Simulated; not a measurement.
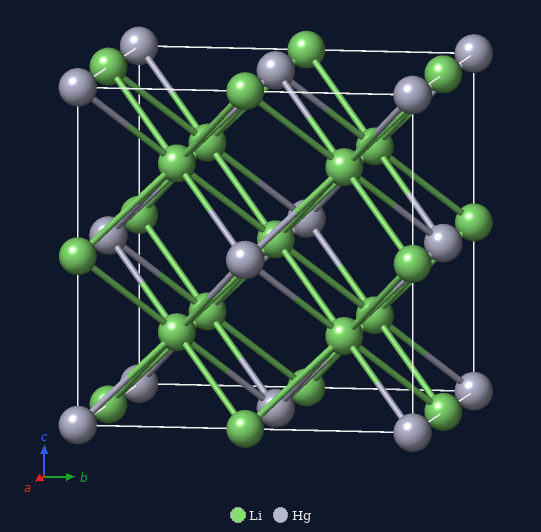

We look at a ball-and-stick model of the crystal slightly off an axis. The parallelepiped is the conventional unit cell.

Li₃Hg, D0₃ (BiF₃ or Fe₃Al type), space group Fm-3m (No. 225), a = 6.543 Å, b = 6.543 Å, c = 6.543 Å, α = 90.00°, β = 90.00°, γ = 90.00°. The structure comes from a structure as deposited in the Crystallography Open Database. Earlier steps of the study may have refined or changed the cell and positions. A calculation with the program used it as input.

This one geometry was computed with an electronic-structure code (DFT, plane waves, PAW) at four levels of theory: PBE, PBE with spin-orbit coupling, LDA and r2SCAN.

Which level gives the highest pressure at this volume, and what does that say about its equilibrium volume?

Highest: PBE (0.0 GPa), PBE with spin-orbit coupling (-0.5 GPa) and r2SCAN (-0.5 GPa), which points to the largest equilibrium volume. Lowest, with the smallest volume: LDA (-2.8 GPa). Levels within 0.5 GPa of each other can't be told apart.

How does the band gap change with the level of theory?

All levels give a metal.

Collect the results in a table.

| level | cutoff (eV) | k-mesh of the run's cell | gap (eV) | pressure (GPa) |
| --- | --- | --- | --- | --- |
| PBE | 420 | 12×12×12 | metal | 0.0 |
| PBE with spin-orbit coupling | 420 | 12×12×12 | metal | -0.5 |
| LDA | 420 | 12×12×12 | metal | -2.8 |
| r2SCAN | 500 | 12×12×12 | metal | -0.5 |

Gaps are taken on the k-mesh, the band path or extra points of each run.

Wall-clock times with 4 atoms in the input: PBE single point, 42 s; LDA single point, 43 s; r2SCAN single point, 72 s; PBE single point with spin-orbit coupling, 85 s. They ran on one thread of Arm Neoverse V1. Launch command: `dft run input.yaml --threads 1 --pin off --max-ram 2560MiB --backend cpu --events-out ev --progress --plain --runs-dir out`. This isn't a like-for-like benchmark. The hosts were shared, so the times are rough. The program was a development build.
